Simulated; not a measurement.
**Nudged elastic band of Mg8O8F (charge −1) (part 2 of 2)**

Mg8O8F (defect cell, 17 atoms in the cell, total charge −1); DFT PBE, scalar-relativistic, plane waves, PAW, PAW set soft_1, no spin polarisation; cutoff 420 eV, 2×2×2 k-mesh, Fermi–Dirac smearing of 0.02 eV. The structure derives from an entry of the Crystallography Open Database. One setting was made poor on purpose. It belongs to a series of runs on one base structure; here: band between the two ends.

Geometry of the input (Å; fractional positions):
```
0.0000  4.2110  4.2110
4.2110  0.0000  4.2110
4.2110  4.2110  0.0000
Mg 0.0007  0.0008  -0.0032
O  0.2487  0.2488  0.2530
Mg 0.0008  0.0008  0.5027
O  0.2487  0.2488  0.7504
Mg -0.0089  0.5021  0.0039
O  0.2974  0.7334  0.2350
Mg 0.0009  0.4948  0.5027
O  0.2487  0.7513  0.7504
Mg 0.5021  -0.0089  0.0039
O  0.7334  0.2975  0.2350
Mg 0.4947  0.0009  0.5027
O  0.7513  0.2488  0.7504
Mg 0.5021  0.5022  0.0038
O  0.7333  0.7334  0.2350
Mg 0.5022  0.5022  0.4927
O  0.7333  0.7333  0.7994
F  0.8742  0.8743  0.3764
```

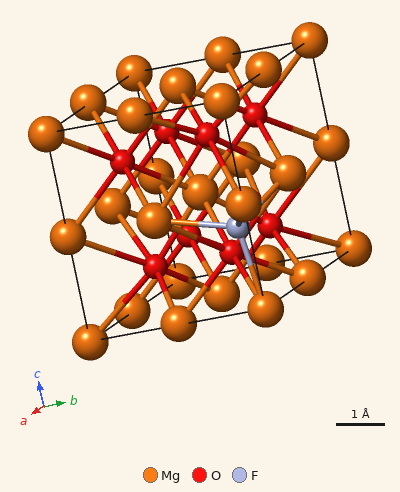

Figure 1. The starting structure (ball-and-stick view of the cell of the calculation, seen slightly off an axis). An atom can appear more than once, as a periodic image.

Output, continued
```
--- Forces (eV/Å), atoms counted from 1 ---
[...]
  atom   1  Mg     0.01266270     0.01270617     0.00389341
  atom   2  O     -0.07570417    -0.07567123    -0.00019032
  atom   3  Mg    -0.01300706    -0.01295821     0.00496227
  atom   4  O      0.07592547     0.07593377    -0.00023031
  atom   5  Mg    -0.01248844     0.01369612    -0.00014184
  atom   6  O      0.01480727    -0.01474223     0.03482693
  atom   7  Mg     0.00480640    -0.00581858     0.00201954
  atom   8  O     -0.01523146     0.01526429    -0.03524751
  atom   9  Mg     0.01373927    -0.01249018    -0.00019517
  atom  10  O     -0.01474193     0.01479347     0.03481175
  atom  11  Mg    -0.00587106     0.00482412     0.00203518
  atom  12  O      0.01527602    -0.01523892    -0.03524959
  atom  13  Mg    -0.01219891    -0.01222920    -0.00513147
  atom  14  O     -0.03213887    -0.03227196     0.00029480
  atom  15  Mg     0.01197936     0.01195383    -0.00400585
  atom  16  O      0.03286142     0.03272463     0.00033284
  atom  17  F     -0.00067533    -0.00047483    -0.00278356
  max |Σ_I F_I| component: 1.09e-6 eV/Å
--- Band table (eV; the first three rows and the last of 8) ---
  k-point 0: bands = ["-63.9460", "-63.9429", "-63.9427", "-63.9400", "-63.9028", "-63.8890", "-63.1288", "-63.1247", "-30.7993", "-30.7469", "-30.7434", "-30.7316", "-30.7226", "-30.7176", "-30.7019", "-30.6972", "-30.6908", "-30.6892", "-30.6847", "-30.6724", "-30.6629", "-30.6605", "-30.6526", "-30.6397", "-30.6290", "-30.6229", "-29.9257", "-29.9215", "-29.9063", "-29.8961", "-29.8826", "-29.8198", "-13.5803", "-8.8097", "-7.9675", "-7.6259", "-7.4535", "-7.4411", "-7.2181", "-6.5432", "-5.8259", "3.0347", "3.1627", "3.6442", "3.8682", "3.9480", "4.4943", "4.9816", "5.1645", "5.7937", "6.5574", "6.7122", "6.9768", "7.1316", "7.1565", "7.2172", "7.3900", "7.8288", "7.8349", "7.8550", "7.8714", "8.0330", "8.0936", "8.5800", "8.6282", "8.6885", "8.7290", "13.2808", "13.3227", "16.2570", "16.2932", "16.3571", "16.6956", "17.6437", "18.2368", "18.2457", "19.9166", "20.1846", "20.5264", "20.6064", "20.6850", "20.7233", "21.0372", "21.2465", "22.8207"]
  k-point 1: bands = ["-63.9444", "-63.9441", "-63.9415", "-63.9414", "-63.9030", "-63.8890", "-63.1288", "-63.1247", "-30.7924", "-30.7370", "-30.7335", "-30.7308", "-30.7186", "-30.7135", "-30.7072", "-30.6932", "-30.6923", "-30.6863", "-30.6826", "-30.6775", "-30.6756", "-30.6681", "-30.6538", "-30.6404", "-30.6337", "-30.6253", "-29.9266", "-29.9219", "-29.9077", "-29.8969", "-29.8833", "-29.8199", "-13.5668", "-8.4169", "-8.3228", "-7.6940", "-7.5716", "-7.3493", "-7.3304", "-6.8889", "-5.3049", "3.4967", "3.5274", "3.9069", "4.3601", "4.4775", "4.6004", "4.9162", "5.5238", "5.5283", "5.5955", "6.0320", "6.3412", "6.5867", "6.6042", "7.0268", "7.2231", "7.4018", "7.4428", "7.6683", "7.7780", "7.9183", "8.2220", "8.4176", "8.7357", "8.7829", "10.4580", "11.3189", "15.6482", "15.6578", "17.9183", "17.9626", "18.2297", "18.2782", "18.9480", "18.9488", "19.6136", "19.8488", "19.9562", "20.1710", "20.4982", "20.6647", "20.8900", "21.0600", "21.9805"]
  k-point 2: bands = ["-63.9446", "-63.9440", "-63.9417", "-63.9411", "-63.9027", "-63.8893", "-63.1278", "-63.1257", "-30.7658", "-30.7420", "-30.7313", "-30.7183", "-30.7165", "-30.7157", "-30.7098", "-30.7080", "-30.7045", "-30.6911", "-30.6855", "-30.6718", "-30.6670", "-30.6634", "-30.6610", "-30.6528", "-30.6339", "-30.6252", "-29.9254", "-29.9231", "-29.9035", "-29.8996", "-29.8597", "-29.8437", "-13.5678", "-8.5874", "-7.9708", "-7.8347", "-7.5580", "-7.3585", "-7.3473", "-6.5407", "-5.8427", "3.4139", "3.8267", "4.2683", "4.4058", "4.4161", "4.8532", "5.0789", "5.5420", "5.8725", "6.1276", "6.1681", "6.3925", "6.5286", "6.6358", "6.7749", "6.9100", "7.1883", "7.2225", "7.7501", "7.8268", "7.9135", "7.9615", "8.0328", "8.4816", "8.5128", "8.6686", "13.2994", "15.2592", "16.1703", "17.5352", "17.7655", "17.8795", "18.4131", "19.4501", "19.5438", "19.7044", "19.8597", "19.8652", "20.3461", "20.7407", "20.9305", "21.0951", "21.4282", "21.7056"]
  k-point 7: bands = ["-63.9443", "-63.9442", "-63.9415", "-63.9414", "-63.9030", "-63.8890", "-63.1288", "-63.1247", "-30.7924", "-30.7369", "-30.7335", "-30.7308", "-30.7187", "-30.7135", "-30.7071", "-30.6932", "-30.6923", "-30.6863", "-30.6827", "-30.6776", "-30.6756", "-30.6681", "-30.6538", "-30.6404", "-30.6337", "-30.6253", "-29.9266", "-29.9219", "-29.9077", "-29.8969", "-29.8833", "-29.8199", "-13.5668", "-8.4169", "-8.3228", "-7.6940", "-7.5716", "-7.3493", "-7.3304", "-6.8889", "-5.3049", "3.4967", "3.5274", "3.9069", "4.3601", "4.4775", "4.6004", "4.9162", "5.5238", "5.5283", "5.5955", "6.0320", "6.3412", "6.5867", "6.6042", "7.0268", "7.2231", "7.4018", "7.4428", "7.6682", "7.7780", "7.9183", "8.2220", "8.4176", "8.7356", "8.7829", "10.4581", "11.3189", "15.6483", "15.6578", "17.9183", "17.9626", "18.2297", "18.2782", "18.9481", "18.9487", "19.6135", "19.8487", "19.9563", "20.1711", "20.4982", "20.6647", "20.8901", "21.0602", "21.9805"]
this run last wrote the band of iteration 5 to [file]
--- NEB band (5 images, 5 band iterations, 140 SCF iterations) ---
  forward barrier  = 1.791810 eV
  backward barrier = 1.791803 eV
  lagrangian_above_aufbau_ev (what the smearing adds, to first order; not taken off the barriers): saddle image -0.007190 eV, end points -0.000000 and -0.000000 eV
  climbing image's point = of an order that was not read
  energies are F+E_penalty+E_count in eV, relative to image 0
  image     s (Å)  Δ vs image 0  max|band force component| (eV/Å)
      0    0.0000      0.000000                                 —
      1    0.6601      0.609778                          1.118e-1
  *   2    1.3211      1.791810                          7.593e-2
      3    1.9828      0.606734                          1.125e-1
      4    2.6436      0.000007                                 —
  climbing-image geometry (image 2):
  cell:  # Å, volume = 149.3433 Å³
    - [0.0, 4.211, 4.211]
    - [4.211, 0.0, 4.211]
    - [4.211, 4.211, 0.0]
  atoms:
    - { symbol: Mg, position: [-0.022309871744002233, -0.022637191347076407, 0.024229489943746036] }
    - { symbol: O, position: [0.24978529271394148, 0.24945470225678582, 0.24627677194043765] }
    - { symbol: Mg, position: [-0.02233458992111767, -0.022660977676542432, 0.522005585100535] }
    - { symbol: O, position: [0.24978113218222858, 0.24945651241213446, 0.7557290068447899] }
    - { symbol: Mg, position: [0.011915000783542379, 0.48732387071697314, 0.001011318162534608] }
    - { symbol: O, position: [0.24448455943617564, 0.7432638488322612, 0.256756590988282] }
    - { symbol: Mg, position: [0.04024302794103127, 0.4589546784252331, 0.5010154055560787] }
    - { symbol: O, position: [0.25505022579384584, 0.7556499544969331, 0.745277837122713] }
    - { symbol: Mg, position: [0.4876393742161629, 0.011600648056895146, 0.0010154651494914402] }
    - { symbol: O, position: [0.7435933036374358, 0.24415664834331535, 0.25675516604034415] }
    - { symbol: Mg, position: [0.45930208364719466, 0.039894089787008424, 0.5010227173261619] }
    - { symbol: O, position: [0.7559799207036613, 0.25472227704919176, 0.7452776428495793] }
    - { symbol: Mg, position: [0.5218947673629, 0.5215671492190264, -0.022231647192357817] }
    - { symbol: O, position: [0.7497854426647246, 0.7494695526734001, 0.17900947906468578] }
    - { symbol: Mg, position: [0.5218772724657621, 0.5215490761807764, 0.4800474477310095] }
    - { symbol: O, position: [0.7497705741140618, 0.7494713388132713, 0.8230599917729887] }
    - { symbol: F, position: [0.7497488140024514, 0.7493947567604126, 0.5010957115989795] }
```

The last band as extended XYZ (Å, eV, eV/Å)
```
17
Lattice="0.0000 4.2110 4.2110 4.2110 0.0000 4.2110 4.2110 4.2110 0.0000" Properties=species:S:1:pos:R:3:forces:R:3 image=0 energy=-20744.40403
Mg   -0.0100   -0.0103    0.0065   -0.0055  -0.0054   0.0067
O     2.1130    2.1128    2.0949   -0.0013  -0.0014   0.0001
Mg    2.1204    2.1202    0.0069    0.0032   0.0033   0.0052
O     4.2077    4.2075    2.0949    0.0020   0.0019  -0.0004
Mg    2.1308   -0.0213    2.0769   -0.0066   0.0077   0.0059
O     4.0782    2.2421    4.3408   -0.0025   0.0029   0.0023
Mg    4.2002    2.1205    2.0871   -0.0029   0.0022  -0.0017
O     6.3239    4.2075    4.2113   -0.0001   0.0012  -0.0028
Mg   -0.0211    2.1306    2.0769    0.0078  -0.0066   0.0058
O     2.2424    4.0779    4.3408    0.0029  -0.0024   0.0022
Mg    2.1208    4.1999    2.0870    0.0021  -0.0027  -0.0016
O     4.2078    6.3236    4.2113    0.0013  -0.0001  -0.0027
Mg    2.1310    2.1307    4.2293   -0.0058  -0.0058  -0.0085
O     4.0777    4.0774    6.1763   -0.0017  -0.0017  -0.0030
Mg    4.1896    4.1893    4.2294    0.0063   0.0062  -0.0077
O     6.4544    6.4541    6.1759    0.0018   0.0018  -0.0027
F     5.2664    5.2660    7.3627   -0.0011  -0.0010   0.0030
17
Lattice="0.0000 4.2110 4.2110 4.2110 0.0000 4.2110 4.2110 4.2110 0.0000" Properties=species:S:1:pos:R:3:forces:R:3 image=1 energy=-20743.79425
Mg    0.0223    0.0229   -0.1663    0.0739   0.0739  -0.0601
O     2.0966    2.0972    2.1166   -0.0196  -0.0196  -0.0238
Mg    2.0874    2.0879   -0.1664   -0.0738  -0.0738  -0.0591
O     4.2240    4.2245    2.1166    0.0198   0.0198  -0.0238
Mg    2.0771    0.0331    2.0941    0.1058  -0.1051  -0.2307
O     4.1635    2.1577    4.2478   -0.1896   0.1895   0.2681
Mg    4.0890    2.2321    2.0750    0.2246  -0.2249  -0.1431
O     6.3153    4.2169    4.2629   -0.0403   0.0404  -0.0560
Mg    0.0326    2.0776    2.0941   -0.1052   0.1059  -0.2307
O     2.1572    4.1640    4.2478    0.1895  -0.1896   0.2681
Mg    2.2315    4.0897    2.0750   -0.2249   0.2245  -0.1430
O     4.2164    6.3158    4.2630    0.0404  -0.0403  -0.0560
Mg    2.1252    2.1258    4.3331    0.1365   0.1365  -0.2141
O     3.9606    3.9611    6.2239    0.1031   0.1031  -0.4203
Mg    4.1954    4.1960    4.3330   -0.1365  -0.1365  -0.2134
O     6.5713    6.5718    6.2239   -0.1032  -0.1032  -0.4203
F     5.2659    5.2665    6.9267   -0.0006  -0.0006   1.7578
17
Lattice="0.0000 4.2110 4.2110 4.2110 0.0000 4.2110 4.2110 4.2110 0.0000" Properties=species:S:1:pos:R:3:forces:R:3 image=2 energy=-20742.61222
Mg    0.0067    0.0081   -0.1893    0.0127   0.0127   0.0039
O     2.0875    2.0889    2.1023   -0.0757  -0.0757  -0.0002
Mg    2.1027    2.1041   -0.1895   -0.0130  -0.0130   0.0050
O     4.2328    4.2342    2.1023    0.0759   0.0759  -0.0002
Mg    2.0564    0.0544    2.1023   -0.0125   0.0137  -0.0001
O     4.2111    2.1107    4.1594    0.0148  -0.0147   0.0348
Mg    4.0424    2.2792    2.1021    0.0048  -0.0058   0.0020
O     6.3204    4.2124    4.2561   -0.0152   0.0153  -0.0352
Mg    0.0531    2.0577    2.1023    0.0137  -0.0125  -0.0002
O     2.1093    4.2125    4.1594   -0.0147   0.0148   0.0348
Mg    2.2778    4.0439    2.1021   -0.0059   0.0048   0.0020
O     4.2110    6.3218    4.2561    0.0153  -0.0152  -0.0352
Mg    2.1027    2.1041    4.3940   -0.0122  -0.0122  -0.0051
O     3.9098    3.9112    6.3134   -0.0321  -0.0323   0.0003
Mg    4.2177    4.2191    4.3939    0.0120   0.0120  -0.0040
O     6.6219    6.6232    6.3133    0.0329   0.0327   0.0003
F     5.2658    5.2673    6.3129   -0.0007  -0.0005  -0.0028
17
Lattice="0.0000 4.2110 4.2110 4.2110 0.0000 4.2110 4.2110 4.2110 0.0000" Properties=species:S:1:pos:R:3:forces:R:3 image=3 energy=-20743.79730
Mg   -0.0158   -0.0137   -0.1283   -0.1365  -0.1365   0.2135
O     2.0964    2.0986    2.0881   -0.0191  -0.0191   0.0240
Mg    2.1251    2.1273   -0.1284    0.1365   0.1365   0.2142
O     4.2238    4.2260    2.0881    0.0193   0.0193   0.0240
Mg    2.0770    0.0344    2.1105    0.1055  -0.1048   0.2308
O     4.2162    2.1063    4.1527    0.0403  -0.0401   0.0557
Mg    4.0890    2.2333    2.1296    0.2243  -0.2246   0.1422
O     6.3681    4.1653    4.1676    0.1900  -0.1901  -0.2694
Mg    0.0323    2.0792    2.1105   -0.1049   0.1055   0.2308
O     2.1041    4.2184    4.1527   -0.0401   0.0402   0.0558
Mg    2.2310    4.0914    2.1295   -0.2246   0.2242   0.1422
O     4.1630    6.3704    4.1676   -0.1902   0.1901  -0.2694
Mg    2.0872    2.0894    4.3706   -0.0738  -0.0738   0.0586
O     3.9605    3.9627    6.4027    0.1048   0.1049   0.4194
Mg    4.2330    4.2352    4.3705    0.0739   0.0740   0.0593
O     6.5709    6.5730    6.4027   -0.1049  -0.1049   0.4196
F     5.2656    5.2680    5.6985   -0.0005  -0.0005  -1.7510
17
Lattice="0.0000 4.2110 4.2110 4.2110 0.0000 4.2110 4.2110 4.2110 0.0000" Properties=species:S:1:pos:R:3:forces:R:3 image=4 energy=-20744.40402
Mg   -0.0214   -0.0185   -0.0242    0.0014   0.0018   0.0012
O     2.1131    2.1161    2.1103   -0.0092  -0.0089  -0.0095
Mg    2.1303    2.1334   -0.0241   -0.0018  -0.0017   0.0018
O     4.2070    4.2099    2.1102    0.0086   0.0091  -0.0085
Mg    2.1304   -0.0185    2.1276   -0.0012   0.0019  -0.0014
O     4.2069    2.1161    4.2041    0.0095  -0.0088   0.0091
Mg    4.2001    2.1230    2.1171   -0.0029   0.0028   0.0029
O     6.4535    4.0804    4.0746   -0.0017   0.0020   0.0018
Mg   -0.0214    2.1334    2.1275    0.0018  -0.0014  -0.0018
O     2.1130    4.2099    4.2042   -0.0085   0.0096   0.0086
Mg    2.1199    4.2033    2.1170    0.0035  -0.0037   0.0036
O     4.0773    6.4565    4.0745    0.0022  -0.0014   0.0020
Mg    2.1201    2.1231    4.1971    0.0022   0.0022  -0.0022
O     4.0775    4.0805    6.4507    0.0018   0.0018  -0.0017
Mg    4.2002    4.2033    4.1973   -0.0038  -0.0038  -0.0037
O     6.4537    6.4566    6.4509   -0.0019  -0.0014  -0.0021
F     5.2656    5.2688    5.2626   -0.0001  -0.0003   0.0001
```

Results in brief

| quantity | value |
| --- | --- |
| outcome | converged |
| barrier, forward | 1.792 eV |
| barrier, backward | 1.792 eV |
| electrons treated | 136 |
| wall time | 55 s |
| peak memory | 0.64 GiB |

Notes

A deliberately poor setting: loose force. The cell is charged and computed with a neutralising background, so its energy and pressure depend on the cell and aren't those of a real crystal. The k-point mesh is coarse for a cell of this size, so the results may not be converged. The order of the saddle point was not checked.

Hardware used: one thread of Intel Xeon 6975P-C (Granite Rapids). The host was shared with other jobs. The program was a development build.
